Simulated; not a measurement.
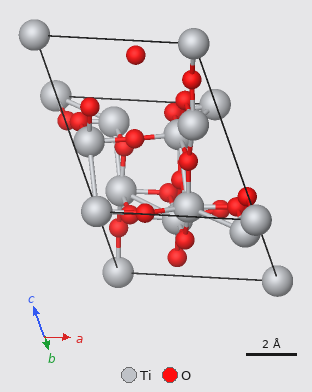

Starting structure of a defect cell of composition Ti9O20 (cell charge −1). The picture is a ball-and-stick view of the cell of the calculation, seen from a free direction.

All numbers below come from DFT PBEsol, scalar-relativistic, plane waves, PAW.

Settings: plane-wave cutoff 420 eV; k-point mesh 2 × 2 × 2; occupations gaussian; smearing width 0.02 eV; mesh shifted by (0.5, 0.5, 0.5); collinear spin; atoms relaxed in a fixed cell; force threshold 0.03 eV/Å; at most 40 steps.

```
Ti O
1.0
    -5.65319    1.88440   -4.77915
    -1.88440   -5.65319    4.77915
     1.88440    5.65319    4.77915
Ti O
9 20
Cartesian
  -5.6227 1.9025 4.7626
  -3.8293 3.7716 -0.0131
  -3.7465 -0.0586 0.0123
  -1.8721 -1.8648 4.7974
  -3.7440 1.9112 2.5050
  -1.9241 0.0462 7.0762
  -0.0393 1.8478 2.4824
  -5.6552 0.0029 -2.3900
  -3.7474 -1.8966 2.2725
  -3.8453 1.9093 4.3254
  -1.8945 -0.0019 -0.3600
  0.0333 1.7588 4.3135
  -5.6508 0.0438 -0.3910
  -3.7610 -1.8903 4.4490
  -3.7827 0.0686 2.0339
  0.0538 3.7091 2.0663
  -5.6108 1.8699 -2.7967
  -3.8429 3.7820 1.9947
  -3.8114 -3.7541 2.4024
  -3.7380 1.8960 0.3344
  -2.0302 -0.0753 5.2427
  -1.8830 -3.7754 5.1386
  -3.7855 5.6508 0.3881
  -3.7289 -1.8349 0.4551
  -1.8927 1.9146 2.3832
  -0.0707 0.0073 7.4926
  -5.5962 -1.8349 2.7405
  -1.9047 5.5774 2.7827
  -1.8796 -1.8486 2.7961
```

What does the optimiser find from here?

The largest move is that of O21, 0.11 Å roughly along [−3 −2 −1]. By element the largest moves are O 0.11 Å, Ti 0.04 Å. The cell doesn't change. Some distances before and after: Ti6–O11 2.123 → 2.161 Å, Ti3–Ti9 2.913 → 2.948 Å, Ti4–O14 1.921 → 1.888 Å, Ti3–Ti6 3.091 → 3.121 Å. Over 5 accepted moves (6 points after the start) the energy falls by 46.0 meV per cell of the calculation. Largest force component: 0.38 eV/Å at the start, 0.023 eV/Å at the end. The line search rejected the trial step at point 3 of the run, counted from 0. The run took 83 s on 8 threads of Arm Neoverse V2 (shared host), peak memory 1.8 GiB.

Step by step:

| step | E − E(0), meV/atom | largest force component, eV/Å | note |
| --- | --- | --- | --- |
| 0 | 0.00 | 0.3813 |  |
| 1 | -0.74 | 0.2601 |  |
| 2 | -1.35 | 0.0652 |  |
| 3 | -1.34 | 0.1980 | rejected |
| 4 | -1.53 | 0.0385 |  |
| 5 | -1.58 | 0.0487 |  |
| 6 | -1.59 | 0.0226 |  |

The end point in the same view:

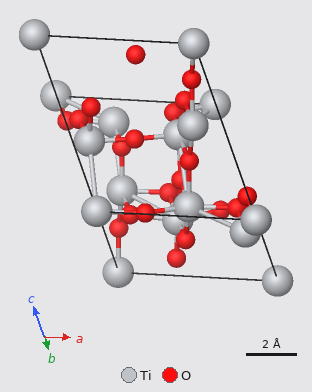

Limits of the set-up: the k-point mesh may be coarse for a cell with partly filled bands; the periodic images lie only 7.6 Å apart, so the values are limited by the cell's size; the cell is charged, on a uniform background, and energies carry no finite-size correction.
